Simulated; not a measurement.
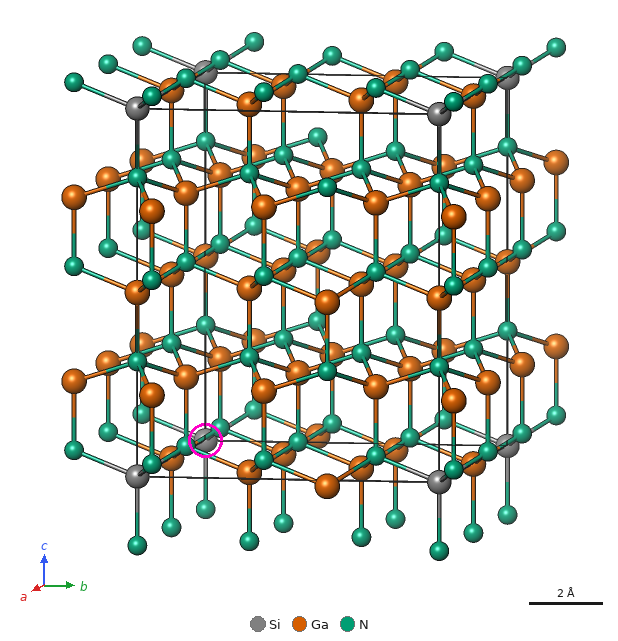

An orthographic ball-and-stick view of the structure, slightly off an axis. The wireframe shows the cell (the run's own, in a reduced setting). Bonded atoms from the next cells complete the picture.

Cell parameters: a = 6.36 Å, b = 8.41 Å, c = 10.33 Å, α = 90.00°, β = 90.00°, γ = 100.89°.

The composition is Ga₂₃SiN₂₄.

Describe the environment of the Ga atoms.

Answer. Four N in a tetrahedral arrangement at about 1.9 Å.

Identify the circled atom and its coordination.

Answer. It is the only silicon atom in the cell, bonded to four N in a tetrahedral arrangement at about 1.9 Å.

How far does the bonding extend?

Answer. The bonds build a three-dimensional framework.

Origin of the cell: a structure as deposited in the Crystallography Open Database, repeated into a supercell with a point defect put in. Earlier steps of the study, as a rule a relaxation of our own, may have changed the cell and positions, so they can lie some per cent off the listed ones. It was run through an electronic-structure code as a DFT input.

At this level of theory the run's own cell isn't at rest (compressed, at 6 GPa and force components up to 3.2 eV/Å), so its distances can differ from those at equilibrium, the more so the softer the solid.

Cost: a run of the calculation behind this (48 atoms in its input) took 1.8 min (wall time) on 4 threads of Arm Neoverse V2, with a peak memory of 3.5 GiB. Launch command: `dft run input.yaml --threads 4 --pin off --max-ram 8192MiB --backend cpu --events-out ev --progress --plain --runs-dir out`. The host was shared, and the program was a development build.
